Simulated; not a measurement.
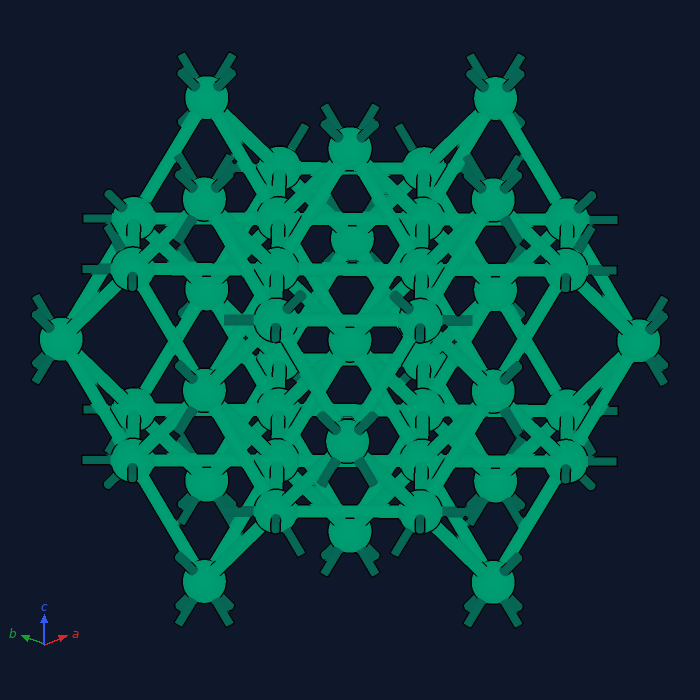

The picture shows a finite piece of the underlying net of a crystal structure, nodes on the atoms' positions. Nodes are coloured by topological kind. Short stubs are edges that leave the cut-out.

**Describe the net.**

A uninodal 8-connected, three-periodic net. It is the reo net, known from the oxygen array of ReO3.

**Give point symbol and coordination sequence.**

3^8.4^8.5^8.6^4, sequence 8, 30, 68, 126, 180, 286.

Origin of the net. System YPt₃ (space group Pm-3m, No. 221); source of the atomic positions: the geometry relaxed with DFT PBE, scalar-relativistic, plane waves, PAW. Bonds are taken as Pt–Pt below 3.3 Å; Y is left out of the net, as the electropositive filling of the structure. Atoms with one bond or none are removed and atoms with two bonds are replaced by edges, until no such atom is left. Pt is an 8-connected node.

The PBE cell relaxation behind this (4 atoms in its input) took 68 s of wall time on one thread of Intel Xeon Platinum 8375C (Ice Lake), with a peak memory of 0.52 GiB. The host was shared, so the time is rough. The program was a development build.
